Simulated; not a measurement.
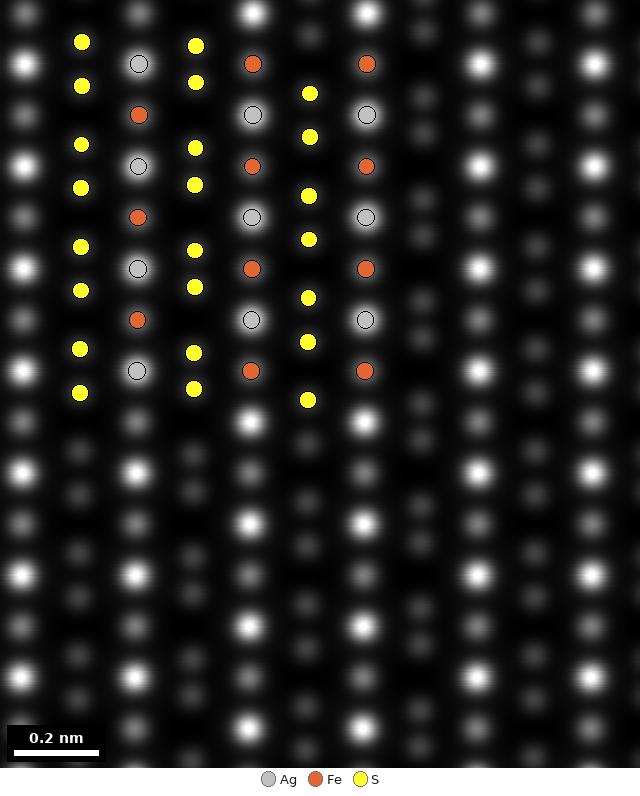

Z-contrast image of FeAgS2 (I-42d, No. 122) along [210]. The image is simulated as a sum over atoms of Z^1.6, blurred by a 0.50 Å probe (no channelling). The probe carries 25 % of its weight in a tail 2.5 times as wide. The display is stretched by a gamma of 0.8; percentages refer to the linear signal. A slight drift was added. Model: the input geometry of an electronic-structure calculation (not necessarily at equilibrium).

Coloured dots in one corner mark the columns of the model.

Interpret the image.

Answer. The columns repeat on a centred rectangular net of 2.43 × 10.85 Å (plane group cm). The brightest columns hold 1 Ag per repeat; in falling brightness follow 1 Fe (about 40 %), 1 S (about 15 %). Brightness is counted from the darkest point of the image. The shortest distance between visible columns is 0.87 Å in projection (between S columns). Along the beam the structure repeats every 12.16 Å (by the cell; the image doesn't show it).

| column | atoms along the beam per repeat | peak brightness |
| --- | --- | --- |
| Ag | 1 Ag | 100 % |
| Fe | 1 Fe | 40 % |
| S | 1 S | 15 % |

Timing: the run behind this (8 atoms in its input) needed 46 s of wall time on 2 threads (processor not recorded). The program was a development build.
